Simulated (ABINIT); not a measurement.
Run report: Al2Pt, optical-spectrum calculation (part 2 of 2)

Continued. System: Al2Pt (Fm-3m, 3 atoms in the cell). Method: Kohn-Sham DFT of a periodic cell, PBE, PseudoDojo NC SR PBE v0.4.1 standard, no spin polarisation (ABINIT 10.8.3); cutoff 1142.88 eV, 8×8×8 k-mesh, Gaussian smearing of 0.136 eV. The structure derives from an entry of the Crystallography Open Database.

What the program printed, continued:
```
 Mean square residual over all n,k,spin=   13.531E-07; max=  34.213E-05
 reduced coordinates (array xred) for    3 atoms
       0.000000000000      0.000000000000      0.000000000000
       0.750000000000      0.750000000000      0.750000000000
       0.250000000000      0.250000000000      0.250000000000
 rms dE/dt=  1.5867E-29; max dE/dt=  2.9451E-29; dE/dt below (all hartree)
    1       0.000000000000      0.000000000000      0.000000000000
    2      -0.000000000000      0.000000000000     -0.000000000000
    3      -0.000000000000     -0.000000000000      0.000000000000

 cartesian coordinates (angstrom) at end:
    1      0.00000000000000     0.00000000000000     0.00000000000000
    2      4.45682584208621     4.45682584208621     4.45682584208621
    3      1.48560861402874     1.48560861402874     1.48560861402874

 cartesian forces (hartree/bohr) at end:
    1      0.00000000000000    -0.00000000000000    -0.00000000000000
    2     -0.00000000000000     0.00000000000000    -0.00000000000000
    3      0.00000000000000    -0.00000000000000     0.00000000000000
 frms,max,avg= 2.4472608E-30 4.2461326E-30   0.000E+00  0.000E+00  0.000E+00 h/b

 cartesian forces (eV/Angstrom) at end:
    1      0.00000000000000    -0.00000000000000    -0.00000000000000
    2     -0.00000000000000     0.00000000000000    -0.00000000000000
    3      0.00000000000000    -0.00000000000000     0.00000000000000
 frms,max,avg= 1.2584321E-28 2.1834492E-28   0.000E+00  0.000E+00  0.000E+00 e/A
 length scales=  7.940507672800  7.940507672800  7.940507672800 bohr
              =  4.201935700596  4.201935700596  4.201935700596 angstroms
 Fermi (or HOMO) energy (hartree) =   0.31494   Average Vxc (hartree)=  -0.39506
 Eigenvalues (hartree) for nkpt=  60  k points:
 kpt#   1, nband= 16, wtk=  0.01172, kpt= -0.0625 -0.1250  0.0000 (reduced coord)
  -3.32302   -1.63825   -1.63824   -1.63824   -0.05131    0.12626    0.13318    0.13321
   0.17715    0.18099    0.38859    0.41559    0.42200    0.44207    0.51064    0.51570
      occupation numbers for kpt#   1
   2.00000    2.00000    2.00000    2.00000    2.00000    2.00000    2.00000    2.00000
   2.00000    2.00000    0.00000    0.00000    0.00000    0.00000    0.00000    0.00000
 prteigrs : prtvol=0 or 1, do not print more k-points.

--- !EnergyTerms
iteration_state     : {dtset: 1, }
comment             : Components of total free energy in Hartree
kinetic             :  3.89238543000604E+01
hartree             :  3.86249506179633E+01
xc                  : -2.59690516308189E+01
Ewald energy        : -7.84026289308029E+01
psp_core            :  2.35259412315459E+00
local_psp           : -1.19606368632669E+02
non_local_psp       :  8.75194648600455E+00
internal            : -1.35324703667108E+02
'-kT*entropy'       : -4.69236457474629E-04
total_energy        : -1.35325172903566E+02
total_energy_eV     : -3.68238554868309E+03
band_energy         : -1.39349228297673E+01
...

 Cartesian components of stress tensor (hartree/bohr^3)
  sigma(1 1)= -3.58336457E-06  sigma(3 2)=  0.00000000E+00
  sigma(2 2)= -3.58336457E-06  sigma(3 1)=  0.00000000E+00
  sigma(3 3)= -3.58336457E-06  sigma(2 1)=  0.00000000E+00

-Cartesian components of stress tensor (GPa)         [Pressure=  1.0543E-01 GPa]
- sigma(1 1)= -1.05426226E-01  sigma(3 2)=  0.00000000E+00
- sigma(2 2)= -1.05426226E-01  sigma(3 1)=  0.00000000E+00
- sigma(3 3)= -1.05426226E-01  sigma(2 1)=  0.00000000E+00

================================================================================
== DATASET  2 ==================================================================

--- !DatasetInfo
iteration_state: {dtset: 2, }
dimensions: {natom: 3, nkpt: 60, mband: 22, nsppol: 1, nspinor: 1, nspden: 1, mpw: 4621, }
cutoff_energies: {ecut:  42.0, pawecutdg:  -1.0, }
electrons: {nelect:   2.40000000E+01, charge:   0.00000000E+00, occopt:   7.00000000E+00, tsmear:   4.99791000E-03, }
meta: {optdriver: 0, ionmov: 0, optcell: 0, iscf: -3, paral_kgb: 0, }
...

 mkfilename : getden/=0, take file _DEN from output of DATASET   1.

 Exchange-correlation functional for the present dataset will be:
  GGA: Perdew-Burke-Ernzerhof functional - ixc=11
  J.P.Perdew, K.Burke, M.Ernzerhof, PRL 77, 3865 (1996)

 Real(R)+Recip(G) space primitive vectors, cartesian coordinates (Bohr,Bohr^-1):
 R(1)=  0.0000000  5.6147868  5.6147868  G(1)= -0.0890506  0.0890506  0.0890506
 R(2)=  5.6147868  0.0000000  5.6147868  G(2)=  0.0890506 -0.0890506  0.0890506
 R(3)=  5.6147868  5.6147868  0.0000000  G(3)=  0.0890506  0.0890506 -0.0890506
 Unit cell volume ucvol=  3.5402164E+02 bohr^3
 Angles (23,13,12)=  6.00000000E+01  6.00000000E+01  6.00000000E+01 degrees

 getcut: wavevector=  0.0000  0.0000  0.0000  ngfft=  48  48  48
         ecut(hartree)=     42.000   => boxcut(ratio)=   2.07206
--------------------------------------------------------------------------------

================================================================================

--- !BeginCycle
iteration_state: {dtset: 2, }
solver: {iscf: -3, nstep: 120, nline: 4, wfoptalg: 0, }
tolerances: {tolwfr: 1.00E-12, }
...

     iter   Etot(hartree)      deltaE(h)  residm     vres2
 Non-SCF case, kpt    1 ( -0.06250 -0.12500  0.00000), residuals and eigenvalues=
  4.85E-13  3.85E-13  4.52E-13  9.21E-13  7.75E-13  7.99E-13  4.99E-13  7.95E-13
  7.29E-13  9.17E-14  5.37E-13  8.93E-13  3.50E-13  2.45E-13  5.52E-13  4.43E-13
  4.25E-13  6.88E-13  5.34E-12  5.05E-12  2.63E-07  1.73E-05
 -3.3230E+00 -1.6383E+00 -1.6382E+00 -1.6382E+00 -5.1312E-02  1.2626E-01
  1.3318E-01  1.3321E-01  1.7715E-01  1.8099E-01  3.8859E-01  4.1559E-01
  4.2200E-01  4.4207E-01  5.1064E-01  5.1570E-01  5.4391E-01  5.4460E-01
  5.5274E-01  5.5867E-01  6.5002E-01  6.6041E-01
 prteigrs : prtvol=0 or 1, do not print more k-points.

--- !ResultsGS
iteration_state: {dtset: 2, }
comment   : Summary of ground state results
lattice_vectors:
- [  0.0000000,   5.6147868,   5.6147868, ]
- [  5.6147868,   0.0000000,   5.6147868, ]
- [  5.6147868,   5.6147868,   0.0000000, ]
lattice_lengths: [   7.94051,    7.94051,    7.94051, ]
lattice_angles: [ 60.000,  60.000,  60.000, ] # degrees, (23, 13, 12)
lattice_volume:   3.5402164E+02
convergence: {deltae:  0.000E+00, res2:  0.000E+00, residm:  9.993E-13, diffor:  0.000E+00, }
etotal    :  -1.35325173E+02
entropy   :   0.00000000E+00
fermie    :   3.14944860E-01
cartesian_stress_tensor: null
pressure_GPa: null
xred      :
- [  0.0000E+00,   0.0000E+00,   0.0000E+00, Pt]
- [  7.5000E-01,   7.5000E-01,   7.5000E-01, Al]
- [  2.5000E-01,   2.5000E-01,   2.5000E-01, Al]
cartesian_forces: null
force_length_stats: {min: null, max: null, mean: null, }
...

 Integrated electronic density in atomic spheres:
 ------------------------------------------------
 Atom  Sphere_radius  Integrated_density
    1        2.00000         14.55630344
    2        2.00000          0.88632900
    3        2.00000          0.88632900
================================================================================

 ----iterations are completed or convergence reached----

 Mean square residual over all n,k,spin=   54.247E-14; max=  99.927E-14
 reduced coordinates (array xred) for    3 atoms
       0.000000000000      0.000000000000      0.000000000000
       0.750000000000      0.750000000000      0.750000000000
       0.250000000000      0.250000000000      0.250000000000

 cartesian coordinates (angstrom) at end:
    1      0.00000000000000     0.00000000000000     0.00000000000000
    2      4.45682584208621     4.45682584208621     4.45682584208621
    3      1.48560861402874     1.48560861402874     1.48560861402874
 length scales=  7.940507672800  7.940507672800  7.940507672800 bohr
              =  4.201935700596  4.201935700596  4.201935700596 angstroms
 Eigenvalues (hartree) for nkpt=  60  k points:
 kpt#   1, nband= 22, wtk=  0.01172, kpt= -0.0625 -0.1250  0.0000 (reduced coord)
  -3.32302   -1.63825   -1.63824   -1.63824   -0.05131    0.12626    0.13318    0.13321
   0.17715    0.18099    0.38859    0.41559    0.42200    0.44207    0.51064    0.51570
   0.54391    0.54460    0.55274    0.55867    0.65002    0.66041
      occupation numbers for kpt#   1
   2.00000    2.00000    2.00000    2.00000    2.00000    2.00000    2.00000    2.00000
   2.00000    2.00000    0.00000    0.00000    0.00000    0.00000    0.00000    0.00000
   0.00000    0.00000    0.00000    0.00000    0.00000    0.00000
 prteigrs : prtvol=0 or 1, do not print more k-points.

--- !EnergyTerms
iteration_state     : {dtset: 2, }
comment             : Components of total free energy in Hartree
kinetic             :  3.89238541975497E+01
hartree             :  3.86249506179633E+01
xc                  : -2.59690516308189E+01
Ewald energy        : -7.84026289308029E+01
psp_core            :  2.35259412315459E+00
local_psp           : -1.19606368632669E+02
non_local_psp       :  8.75194638282342E+00
internal            : -1.35324703872800E+02
'-kT*entropy'       : -4.69236461727113E-04
total_energy        : -1.35325173109262E+02
...

--- !EnergyTermsDC
iteration_state     : {dtset: 2, }
comment             : '"Double-counting" decomposition of free energy'
band_energy         : -1.39349227084886E+01
Ewald energy        : -7.84026289308029E+01
psp_core            :  2.35259412315459E+00
xc_dc               : -4.53397461509573E+01
internal            : -1.35324703667094E+02
'-kT*entropy'       : -4.69236461727113E-04
total_energy_dc     : -1.35325172903556E+02
...

================================================================================
== DATASET  3 ==================================================================

--- !DatasetInfo
iteration_state: {dtset: 3, }
dimensions: {natom: 3, nkpt: 60, mband: 18, nsppol: 1, nspinor: 1, nspden: 1, mpw: 4621, }
cutoff_energies: {ecut:  42.0, pawecutdg:  -1.0, }
electrons: {nelect:   2.40000000E+01, charge:   0.00000000E+00, occopt:   7.00000000E+00, tsmear:   4.99791000E-03, }
meta: {optdriver: 8, wfk_task: 7, }
...

 mkfilename : getwfk/=0, take file _WFK from output of DATASET   2.

 Exchange-correlation functional for the present dataset will be:
  GGA: Perdew-Burke-Ernzerhof functional - ixc=11
  J.P.Perdew, K.Burke, M.Ernzerhof, PRL 77, 3865 (1996)

--------------------------------------------------------------------------------

 Computation of velocity matrix elements (DDK)

 Parameters extracted from the Abinit header:
    ecut:     42.0
    nkpt:    2048
    mband:   22
    nsppol:  1
    nspinor: 1
    useylm:  0
    inclvkb: 2
    bmin: 1, bmax: 22
    Computing diagonal and off-diagonal matrix elements
    Between band index bmin: 1, bmax: 22

== END DATASET(S) ==============================================================
================================================================================

 -outvars: echo values of variables after computation  --------
            acell      7.9405076728E+00  7.9405076728E+00  7.9405076728E+00 Bohr
           etotal1    -1.3532517290E+02
           etotal2    -1.3532517290E+02
           etotal3     0.0000000000E+00
            fcart1     9.9909003253E-31 -4.9954501626E-31 -9.9909003253E-31
                      -1.9981800651E-30  3.2470426057E-30 -3.2470426057E-30
                       9.9909003253E-31 -2.7474975895E-30  4.2461326382E-30
            fcart3     0.0000000000E+00  0.0000000000E+00  0.0000000000E+00
                       0.0000000000E+00  0.0000000000E+00  0.0000000000E+00
                       0.0000000000E+00  0.0000000000E+00  0.0000000000E+00
            rprim      0.0000000000E+00  7.0710678120E-01  7.0710678120E-01
                       7.0710678120E-01  0.0000000000E+00  7.0710678120E-01
                       7.0710678120E-01  7.0710678120E-01  0.0000000000E+00
           strten1    -3.5833645744E-06 -3.5833645744E-06 -3.5833645744E-06
                       0.0000000000E+00  0.0000000000E+00  0.0000000000E+00
           strten3     0.0000000000E+00  0.0000000000E+00  0.0000000000E+00
                       0.0000000000E+00  0.0000000000E+00  0.0000000000E+00
           xangst      0.0000000000E+00  0.0000000000E+00  0.0000000000E+00
                       4.4568258421E+00  4.4568258421E+00  4.4568258421E+00
                       1.4856086140E+00  1.4856086140E+00  1.4856086140E+00
             xred      0.0000000000E+00  0.0000000000E+00  0.0000000000E+00
                       7.5000000000E-01  7.5000000000E-01  7.5000000000E-01
                       2.5000000000E-01  2.5000000000E-01  2.5000000000E-01
 Calculation completed.
```

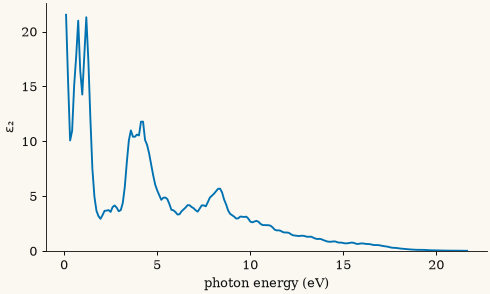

Figure 1. Imaginary part of the dielectric function (first component that the program prints). The highest peak, 21.5, lies at 0.11 eV.

This output came from the following input.

Input:
```
ndtset 3

pp_dirpath "./"
pseudos "Pt.upf, Al.upf"

acell 7.9405076728 7.9405076728 7.9405076728
rprim
     0.0000000000     0.7071067812     0.7071067812
     0.7071067812     0.0000000000     0.7071067812
     0.7071067812     0.7071067812     0.0000000000
ntypat 2
znucl 78 13
natom 3
typat 1 2 2
chkprim 0
chksymtnons 0
tolsym 1.0e-6
xred
            0.0            0.0            0.0
            3/4            3/4            3/4
            1/4            1/4            1/4

ecut 42.0
ecutsm 0.5

ngkpt 8 8 8
nshiftk 4
shiftk
     0.5000000000     0.5000000000     0.5000000000
     0.5000000000     0.0000000000     0.0000000000
     0.0000000000     0.5000000000     0.0000000000
     0.0000000000     0.0000000000     0.5000000000
istwfk *1

ixc 11

occopt 7
tsmear 0.00499791

nstep 80

iomode 3
prteig 0
prtebands 0

nband1 16
tolvrs1 1.0e-12
prtden1 1
prtwf1 0
kptopt1 1

iscf2 -3
getden2 1
nband2 22
nbdbuf2 4
tolwfr2 1.0e-12
nstep2 120
prtden2 0
kptopt2 1

optdriver3 8
wfk_task3 "wfk_optics_fullbz"
getwfk3 2
nband3 18
kptopt3 1
prtevk3 1
inclvkb3 2
```

File optic.abi:
```
&FILES
 ddkfile_1 = 'runo_DS3_1_EVK.nc',
 ddkfile_2 = 'runo_DS3_2_EVK.nc',
 ddkfile_3 = 'runo_DS3_3_EVK.nc',
 wfkfile = 'runo_DS3_WFK.nc'
/
&PARAMETERS
 broadening = 0.005512,
 domega = 0.002,
 maxomega = 0.8,
 scissor = 0.000000,
 tolerance = 0.002
/
&COMPUTATIONS
 num_lin_comp = 1,
 lin_comp = 11,
 num_nonlin_comp = 0
/
```

Command:
```bash
abinit run.abi > log 2>&1
optic optic.abi > optic.log 2>&1
```

Results in brief:

| quantity | value |
| --- | --- |
| outcome | converged |
| space group (tolerance 0.01 Å) | Fm-3m (225) |
| electrons treated | 24 |
| free energy | −3682.3855 eV |
| Fermi energy | 8.570 eV |
| pressure | 0.11 GPa |
| largest force (length of the vector) | under 0.001 eV/Å |
| hardware | 1 thread of Arm Neoverse V1, 112 GiB of memory available, shared host |

Remarks:

Points of doubt noted for this run: no intraband term. Spin–orbit coupling is left out, which matters for Pt.
